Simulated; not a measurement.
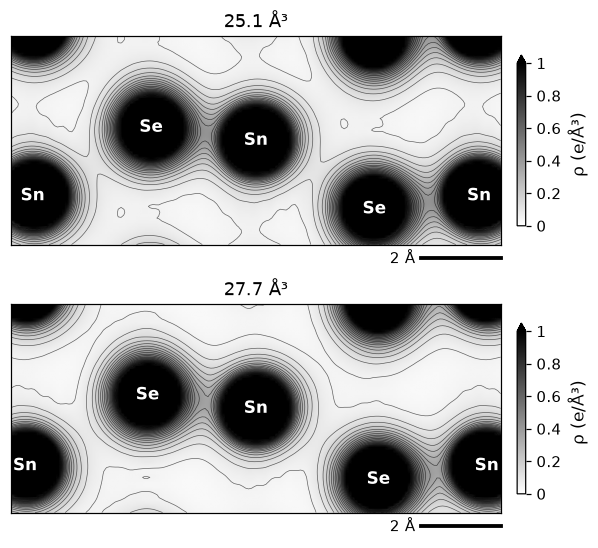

SnSe. The valence pseudo-density of cells scaled evenly to different volumes (given per atom above each panel), on the (010) plane of each (indices in the axes of the cell below), at one length scale and on one colour scale.

All numbers below come from Kohn-Sham DFT of a periodic cell, PBE with D3(BJ), built-in PAW.

In a PAW calculation such maps are meaningful between the atoms, not at the nuclei.

The largest cell:

```
Sn Se
1.0
    11.57028    0.00000    0.00000
     0.00000    4.24514    0.00000
     0.00000    0.00000    4.51869
Sn Se
4 4
Direct
  0.87700 0.75000 0.90900
  0.62300 0.25000 0.40900
  0.37700 0.75000 0.59100
  0.12300 0.25000 0.09100
  0.64300 0.75000 0.98400
  0.85700 0.25000 0.48400
  0.14300 0.75000 0.51600
  0.35700 0.25000 0.01600
```

| volume (Å³/atom) | Sn–Se contact in the plane (Å) | ρ at its midpoint (e/Å³) | pressure (GPa) | gap on the mesh (eV) | 
| --- | --- | --- | --- | --- |
| 25.08 | 2.638 | 0.425 | 4.0 | 0.53 | 
| 25.61 | 2.657 | ? | ? | ? | 
| 27.74 | 2.729 | 0.380 | −1.6 | 0.57 | 

> Estimate the missing row, and compare with the calculation.

Over the known rows ln ρ falls by 1.23 per Å of Sn–Se distance (the line through the two), which gives 0.415 e/Å³ at 2.657 Å; the calculation gives 0.415 e/Å³. For the pressure, a straight line in volume between the neighbouring rows gives 2.9 GPa; the calculation gives 2.6. For the gap on the mesh, a straight line in volume between the neighbouring rows gives 0.54 eV; the calculation gives 0.53.

Cost: 3 timed runs behind this (PBE+D3(BJ) single point; inputs of 8 atoms) needed 24 to 26 s of wall time each, on 2 threads of Arm Neoverse V1. Launch command: `dft run input.yaml --threads 2 --pin off --max-ram 5120MiB --backend cpu --events-out ev --progress --plain --runs-dir out`. The hosts were shared, and the program was a development build.
